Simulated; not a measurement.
**A series of single points on BN**

System: BN (Cc, 8 atoms in the cell).
Method: DFT r2SCAN, scalar-relativistic, plane waves, PAW, no spin polarisation.

The 5 runs differ only in the geometry, by a shift of atoms along one path in a fixed cell. The shift s is measured from run 3: N7 moves along the Cartesian direction (−1.00, 0.00, 0.00), and B1, B2, B3, B4 and N8 with it in fixed proportion. The structure derives from a Materials Project entry.

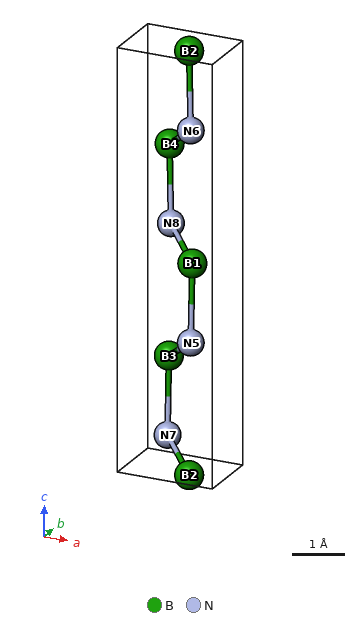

Figure 1. The structure of run 3 (ball-and-stick view of the cell of the calculation, seen slightly off an axis; atoms are numbered from 1 in the order of the input). An atom can appear more than once, as a periodic image.

## Input of run 3
```yaml
crystal:
  lattice:
    - [2.5439665234, 0.0, 0.0]
    - [-1.2719832617, 2.2031396356, 0.0]
    - [0.0, 0.0, 8.4154898692]
  atoms:
    - { symbol: B, position: [0.6833664096, 0.3333333333, 0.4998997955] }
    - { symbol: B, position: [0.6499669238, 0.3333333333, 0.9998997955] }
    - { symbol: B, position: [0.3292769693, 0.6666666667, 0.2498997955] }
    - { symbol: B, position: [0.3373896973, 0.6666666667, 0.7498997955] }
    - { symbol: "N", position: [0.6666666667, 0.3333333333, 0.3126002045] }
    - { symbol: "N", position: [0.6666666667, 0.3333333333, 0.8126002045] }
    - { symbol: "N", position: [0.3156444213, 0.6666666667, 0.0626002045] }
    - { symbol: "N", position: [0.3510222453, 0.6666666667, 0.5626002045] }
basis:
  ecutwfc: 500
kpoints:
  mp_grid: { grid: [12, 12, 4] }
hamiltonian:
  xc: r2scan
scf:
  occupations: { method: gaussian, width: 0.05 }
output:
  forces: true
  stress: true
  eigenvalues: true
```

Command:
```bash
dft run input.yaml --threads 2 --pin off --max-ram 5120MiB --backend cpu --events-out ev --progress --plain --runs-dir out
```

Run 2 differs from it as follows:
```diff
-    - { symbol: B, position: [0.6833664096, 0.3333333333, 0.4998997955] }
-    - { symbol: B, position: [0.6499669238, 0.3333333333, 0.9998997955] }
-    - { symbol: B, position: [0.3292769693, 0.6666666667, 0.2498997955] }
-    - { symbol: B, position: [0.3373896973, 0.6666666667, 0.7498997955] }
+    - { symbol: B, position: [0.6722332476, 0.3333333333, 0.4998997955] }
+    - { symbol: B, position: [0.6611000857, 0.3333333333, 0.9998997955] }
+    - { symbol: B, position: [0.331981212, 0.6666666667, 0.2498997955] }
+    - { symbol: B, position: [0.3346854547, 0.6666666667, 0.7498997955] }
-    - { symbol: "N", position: [0.3156444213, 0.6666666667, 0.0626002045] }
-    - { symbol: "N", position: [0.3510222453, 0.6666666667, 0.5626002045] }
+    - { symbol: "N", position: [0.3274370293, 0.6666666667, 0.0626002045] }
+    - { symbol: "N", position: [0.3392296373, 0.6666666667, 0.5626002045] }
```

## Results, with one run withheld

```csv
run,shift s of N7 (Å),"free energy per atom, from the lowest run given (meV)",pressure (GPa),gap on the mesh (eV),force along the path (eV/Å)
1,−0.1650,16.84,0.11,5.72,2.611
2,−0.0300,?,?,?,?
3,0.0000,0.00,0.02,5.75,−0.981
4,0.0300,4.90,0.04,5.74,−1.634
5,0.0600,12.25,0.08,5.73,−2.286
```

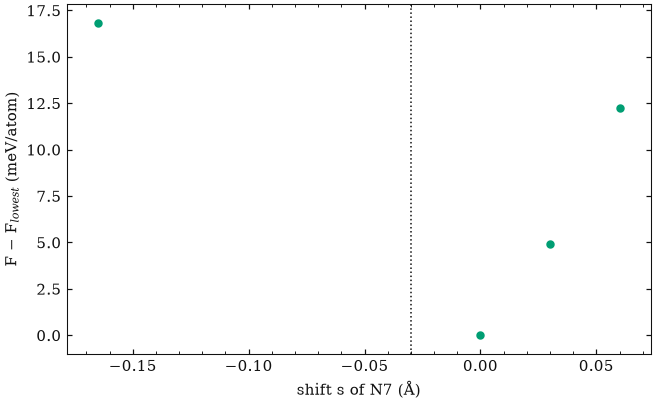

Figure 2. Free energy per atom of the runs given; the dotted line marks run 2.

Fit the runs given and predict run 2.

A quadratic polynomial in the coordinate, fitted to the 4 runs given, misses them by under 0.01 meV per atom. With x = s + 0.0188, it reads F = −1.8221 + 71.332 x + 1361 x² (meV per atom). At run 2 it gives −2.45 meV per atom, and the run itself gives −2.45. The slope of the fit gives a force −dF/ds of −0.327 eV/Å along the path (summed over the atoms that move), and the printed forces give −0.327 eV/Å. The fit has its minimum at s = −0.0450 Å. The gap on the mesh lies between 5.72 eV (run 1) and 5.75 eV (run 2); run 2 has 5.75 eV. These are gaps of this functional on this mesh, which can miss the band edges; they aren't the measured gap.

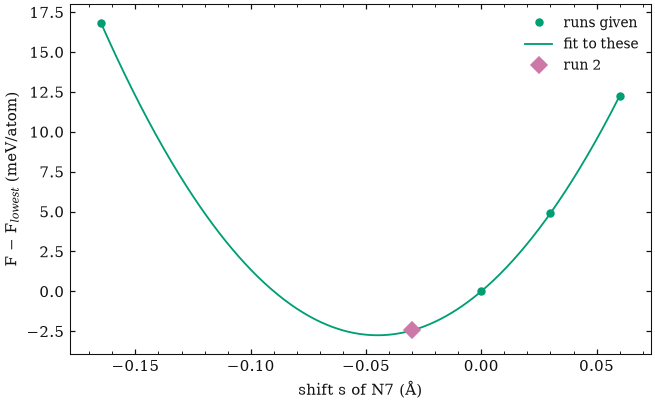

Figure 3. The fit and the withheld run.

## Output, shortened to warnings, some set-up lines, iterations and results (run 2)
```
Basis set: ecut = 500 eV, 1195 PW (Γ), exchange–correlation on 80×80×256 points (64 copies of the dense FFT grid, shifted against one another)
Symmetry: 2 space group operations
k-points: 164 of 576 (time reversal used)
Initial density: superposition of atomic densities (neutral atoms: chi_scale 0, normalization atom), corrected by the library's trained network
[...]
SCF iter   1: F=—  HF=-2175.491049 eV  |F-HF|=—  |Δ(HF+E_count)|=         —  Δρ=1.02e-2  dr2=3.21e-2  dr2_τ=1.30e0  ethr=1.77e-3  ⟨swp⟩=5.9  Hψ=20126  notcnv=0  defer=55
SCF iter   2: F=—  HF=-2175.869152 eV  |F-HF|=—  |Δ(HF+E_count)|=   3.78e-1  Δρ=6.46e-3  dr2=7.96e-3  dr2_τ=4.77e-4  ethr=1.00e-4  ⟨swp⟩=2.9  Hψ=9224  notcnv=0  defer=531
SCF iter   3: F=—  HF=-2175.869867 eV  |F-HF|=—  |Δ(HF+E_count)|=   7.16e-4  Δρ=4.21e-4  dr2=4.68e-5  dr2_τ=7.64e-5  ethr=2.49e-5  ⟨swp⟩=2.9  Hψ=6477  notcnv=0  defer=367
SCF iter   4: F=—  HF=-2175.869907 eV  |F-HF|=—  |Δ(HF+E_count)|=   3.99e-5  Δρ=1.10e-4  dr2=2.20e-6  dr2_τ=2.10e-7  ethr=1.46e-7  ⟨swp⟩=2.0  Hψ=5733  notcnv=0  defer=367
SCF iter   5: F=-2175.869909 eV  HF=-2175.869909 eV  |F-HF|=1.92e-8  |Δ(HF+E_count)|=   1.56e-6  Δρ=1.92e-5  dr2=7.05e-8  dr2_τ=9.34e-9  ethr=6.89e-9  ⟨swp⟩=2.1  Hψ=6024  …
SCF iter   6: F=-2175.869909 eV  HF=-2175.869909 eV  |F-HF|=1.34e-8  |Δ(HF+E_count)|=   3.65e-8  Δρ=7.06e-6  dr2=2.06e-8  dr2_τ=1.66e-9  ethr=2.20e-10  ⟨swp⟩=7.8  Hψ=16483  …
SCF 1 converged in 6 iterations: F = -2175.869909 eV  dr2 = 2.06e-8
SCF converged after 6 iterations
Free energy (F): -2175.869909 eV
Harris-Foulkes:  -2175.869909 eV  (|F-HF|=1.34e-8)
Internal energy: -2175.869909 eV  (E = F + TS)
E sigma→0 (E₀):  -2175.869909 eV
Fermi energy:    14.074506 eV
--- Per-component energies (eV) ---
  E_band       = 88.459314
  E_kinetic    = 744.402586
  E_local      = -703.962678  (includes V_loc(G=0)·N_el)
  E_nonlocal   = 223.554630
  E_hartree    = 200.171178
  E_xc         = -369.415696
  E_vxc        = -511.297027  (∫ρ·V_xc dr)
  E_paw        = -837.883626  (= ΣΔE_a)
  E_vpaw       = -92.581560  (= ΣTr[D̂ρ^β])
  E_aug_tail   = 0.000080  (compensation charges beyond the density's cutoff)
  E_vtau       = 28.001023  (kinetic-family band-sum trace: ∫τ·v_τ [+ j·A + Jᵃ·Aᵃ] dr)
  E_ewald      = -1432.544356
  E_core_change = -0.192027  (= ΣΔE_core)
  E_smearing   = -0.000000  (= −TS)
  E_closure    = -0.000000  (closes the sum)
  Σ components = -2175.869909   (vs F -2175.869909, Δ=0.00e0)
--- Forces (eV/Å), atoms counted from 1 ---
  atom   1  B     -0.06896763    -0.00029167     0.00025165
  atom   2  B      0.06896763    -0.00029167     0.00025165
  atom   3  B      0.01668067     0.00060728    -0.00028777
  atom   4  B     -0.01668067     0.00060728    -0.00028777
  atom   5  N      0.00006915    -0.00089115     0.00022099
  atom   6  N     -0.00006915    -0.00089115     0.00022099
  atom   7  N      0.09459988     0.00057071    -0.00020827
  atom   8  N     -0.09459988     0.00057071    -0.00020827
  max |Σ_I F_I| component: 4.68e-5 eV/Å
--- Stress (GPa, compression-positive) ---
       -0.009040       0.000000       0.000000
        0.000000       0.006836      -0.005367
        0.000000      -0.005367       0.012186
  P = ⅓ Tr σ = 0.0033 GPa (0.033 kbar)
```

Cost: 5 timed runs behind this (r2SCAN single point; inputs of 8 atoms) took 8.7 to 9.7 s of wall time each (median 9 s), on 2 threads of Intel Xeon 6975P-C (Granite Rapids). The hosts were shared, and the program was a development build.
